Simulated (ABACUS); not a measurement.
# MgAl2C2 (P-3m1) in ABACUS: reference runs, part 2 of 2

ABACUS 3.10.1. The steps go on from the part before.

## 3. Single point, PBE (atoms moved at random, drawn with an rms of 0.05 Å)

Input file INPUT:

```
INPUT_PARAMETERS
suffix              MgAl2C2
calculation         scf
basis_type          pw
pseudo_dir          ./
symmetry            1
dft_functional      pbe
ecutwfc             84
pseudo_rcut         10
nspin               1
nbands              16
ks_solver           dav
smearing_method     fd
smearing_sigma      0.00367493
scf_thr             1e-08
scf_nmax            100
mixing_type         broyden
mixing_beta         0.7
cal_force           1
cal_stress          1
out_chg             1
out_pot             2
out_elf             1
```

Input file STRU:

```
ATOMIC_SPECIES
Al 26.9815 Al.upf
Mg 24.3050 Mg.upf
C 12.0110 C.upf

LATTICE_CONSTANT
1.8897261246

LATTICE_VECTORS
3.3770000000 0.0000000000 0.0000000000
-1.6885000000 2.9245677886 0.0000000000
0.0000000000 0.0000000000 5.8170000000

ATOMIC_POSITIONS
Direct

Al
0.0
2
0.6430100000 0.3083040000 0.6256240000 1 1 1
0.3296590000 0.6505570000 0.3731070000 1 1 1

Mg
0.0
1
0.0242020000 0.0222610000 0.0054130000 1 1 1

C
0.0
2
0.6610930000 0.3366680000 0.2647230000 1 1 1
0.3223390000 0.6570950000 0.7344620000 1 1 1
```

Input file KPT:

```
K_POINTS
0
Gamma
9 9 5 0 0 0
```

Potentials or basis: PseudoDojo NC SR 0.4.1 PBE standard, plane waves.

On the command line:

```bash
> OMP_NUM_THREADS=1 mpirun -np 4 abacus > log
```

running log:

```text
ABACUS v3.10.1

               Atomic-orbital Based Ab-initio Computation at UStc

 ------------------------------------------------------------------------------------

 READING GENERAL INFORMATION
                           global_out_dir = OUT.MgAl2C2/
                           global_in_card = INPUT
                               pseudo_dir = ./
                              orbital_dir =
                                    DSIZE = 4
                                    GSIZE = 1

 READING UNITCELL INFORMATION
                                    ntype = 3
                  lattice constant (Bohr) = 1.88973
              lattice constant (Angstrom) = 1
[... 495 lines left out ...]
       3       -33.3981     0.00987654
       4       -33.3964     0.00987654
       5       -4.71146     0.00987654
       6       -2.04716     0.00987654
[... 8 lines left out ...]
      15        14.4023    9.60207e-47
      16        15.5183    1.94544e-56

[... levels at 197 further k points ...]

------------------------------------------------------------------------------------------
 TOTAL-FORCE (eV/Angstrom)
------------------------------------------------------------------------------------------
                       Al1         0.4687252025         0.7559172311         2.7963213913
                       Al2        -0.6779107987         0.4794034524        -2.3947498245
                       Mg1        -0.1595247811        -0.2746452026        -0.2775732076
                        C1         0.4220529259        -0.5692544735         0.7195261262
                        C2        -0.0533425486        -0.3914210074        -0.8435244854
------------------------------------------------------------------------------------------

----------------------------------------------------------------
 TOTAL-STRESS (KBAR)
----------------------------------------------------------------
        35.4626271483       -15.0462881672         4.1113750517
       -15.0462881672        38.6714135565        11.8462155772
         4.1113750517        11.8462155772        12.0189679238
----------------------------------------------------------------
 TOTAL-PRESSURE: 28.717670 KBAR

 --------------------------------------------
 !FINAL_ETOT_IS -2070.0983786455094560 eV
 --------------------------------------------
```

It took 54 s on 4 MPI ranks of Intel Xeon 6975P-C (Granite Rapids), shared host; peak memory 0.6 GiB.

What came out:

```
Free energy            : -2070.0984 eV
Pressure               : 2.9 GPa
Largest force          : 2.934 eV/Å
Band gap on the k mesh : 1.55 eV, indirect (least direct gap 2.59 eV)
```

Forces in eV/Å, atoms in the order of the input:
```
Al   0.469  0.756  2.796
Al  -0.678  0.479 -2.395
Mg  -0.160 -0.275 -0.278
C    0.422 -0.569  0.720
C   -0.053 -0.391 -0.844
```

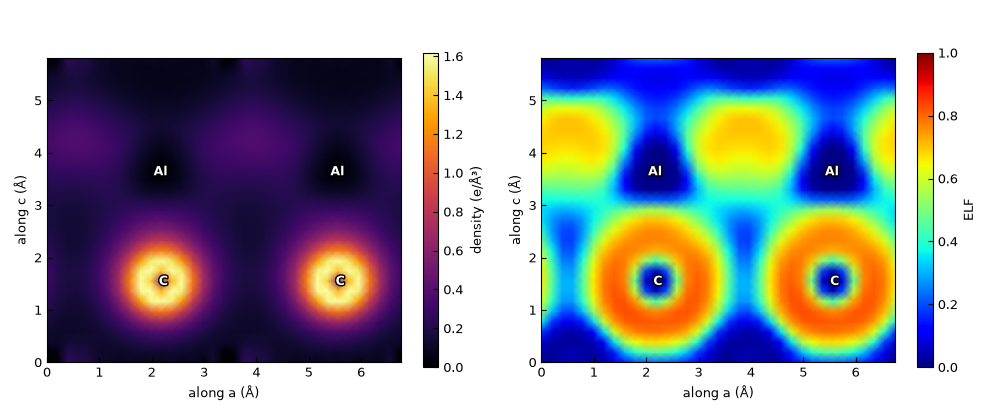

Density (left) and ELF (right) in the ac plane at y = 0.308 (fractional), which holds Al and C. Only atoms in the plane are labelled. Both are smooth pseudo-fields of the valence electrons: close to the nuclei they are not physical.

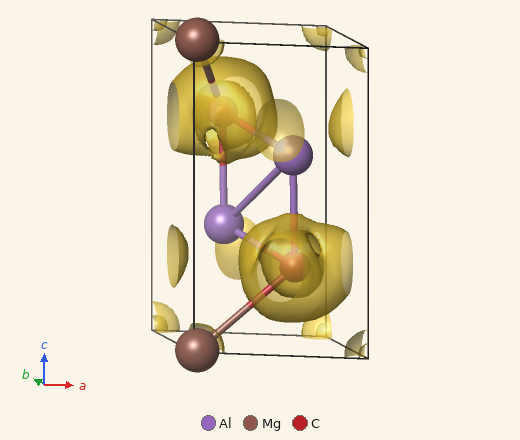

Surface of ELF = 0.76, just under the lower of the main maxima, in one cell; it is cut at the cell's faces.

ELF peaks at 0.87 on the C–Al line, 0.9 Å from C; 0.82 in the shell around C, 0.8 Å from C.

Caveat: there are fewer bands than atomic start orbitals, so a level may be missed at k points of high symmetry; an odd mesh through Γ misses points on the zone boundary, where band edges often lie.
